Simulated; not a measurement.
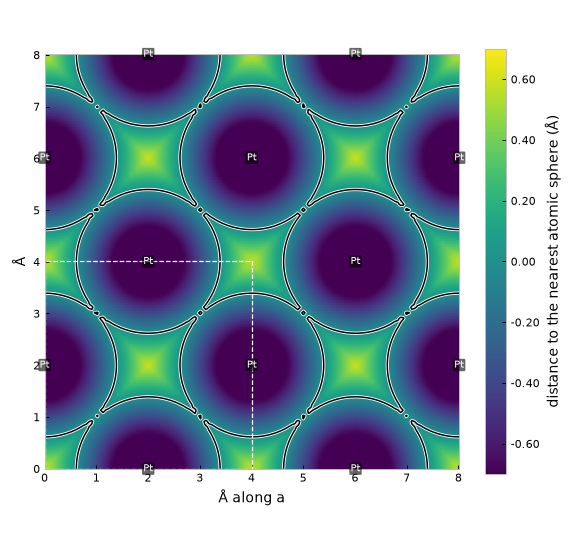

Map of the distance to the nearest atomic sphere in AgPt₃ (Pm-3m), computed on the section y = 0.500 (parallel to a and c; the dashed line is one cell). The black line marks the spheres' surfaces; positive values are empty space; unlabelled circles belong to atoms above or below the section.

The atoms' radii are metallic radii: Ag 1.44 Å, Pt 1.39 Å.

Origin of the cell: the input geometry of an electronic-structure calculation (not necessarily at equilibrium).

```cif
data_structure
_symmetry_space_group_name_H-M 'Pm-3m'
_symmetry_Int_Tables_number 221
_cell_length_a 4.0068
_cell_length_b 4.0068
_cell_length_c 4.0068
_cell_angle_alpha 90.000
_cell_angle_beta 90.000
_cell_angle_gamma 90.000
_cell_volume 64.33
loop_
_atom_site_label
_atom_site_type_symbol
_atom_site_symmetry_multiplicity
_atom_site_Wyckoff_symbol
_atom_site_fract_x
_atom_site_fract_y
_atom_site_fract_z
_atom_site_occupancy
Ag1 Ag 1 a 0.00000 0.00000 0.00000 1
Pt1 Pt 3 c 0.00000 0.50000 0.50000 1
```

Question: Where is the largest hole in this section, and how large is it?

Answer: At 0.500, 0.500, 0.500 (fractional), where the distance reaches 0.61 Å; it is enclosed by 6 Pt in an octahedral arrangement. It is the largest hole of the crystal.

Question: How much of the crystal lies outside the spheres?

Answer: About 28 % of the cell's volume, and 24 % of this section's area.

Question: What can pass through?

Answer: The largest sphere that fits anywhere has a diameter of 1.23 Å; the largest that can travel through the crystal, about 0.5 Å.

Run time: the calculation behind this (4 atoms in its input) took 3.1 min (wall time) on one thread (processor not recorded). The program was a development build.
